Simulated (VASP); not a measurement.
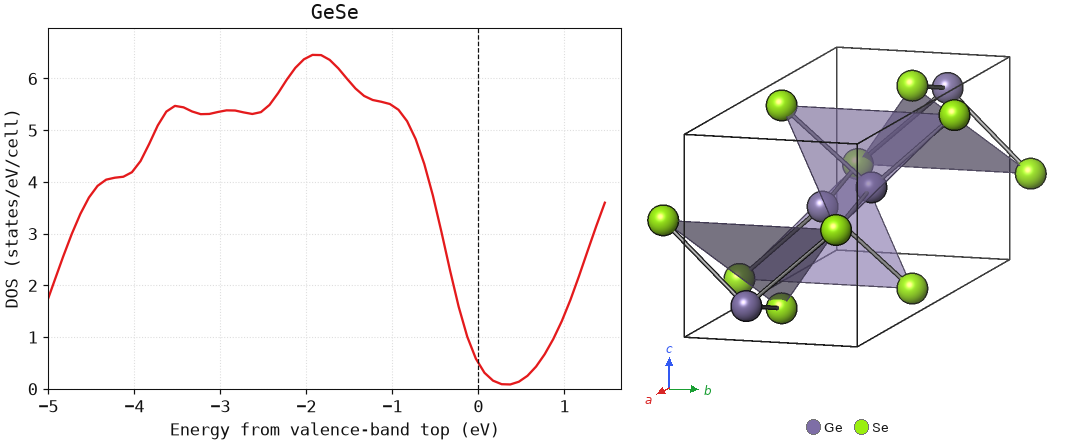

Density of states, beside the structure. Energies are counted from the top of the valence band. The DOS curve is built from the levels of the k mesh with Gaussians 0.55 eV wide, which also blur the band edges; ripples of that width can come from the mesh.

System: GeSe, space group Pnma (No. 62), 8 atoms in the cell.

Space group Pnma (No. 62). a = 10.966 Å, b = 3.883 Å, c = 4.420 Å, α = 90.00°, β = 90.00°, γ = 90.00°
| atom | site | symmetry | x | y | z |
| --- | --- | --- | --- | --- | --- |
| Ge | 4c | .m. | 0.1234 | 0.7500 | 0.8875 |
| Se | 4c | .m. | 0.8549 | 0.7500 | 0.5019 |

Computed with VASP: PBE, VASP PAW PBE potentials, release 64 (Ge_d, Se), no spin polarisation, no spin-orbit coupling, 4×8×6 k mesh, 520 eV cutoff, Gaussian smearing of 0.03 eV.

### Metal or insulator, going by the density of states?

There is a gap; over the k points computed it is 0.71 eV (indirect; the smallest direct gap on the k mesh is 0.92 eV).

Spin-orbit coupling is left out, which matters for Se and Ge. LDA, GGA and most meta-GGA functionals understate gaps. The cell was derived from a database entry in an earlier step, so it needn't be the measured one.

The PBE band structure behind this (8 atoms in its input) took 13 min (wall time) on 2 MPI ranks of Intel Xeon Platinum 8559C (Emerald Rapids). Command: `mpirun -np 2 vasp_std > vasp.out`. The host was shared with other jobs, which can slow a run.
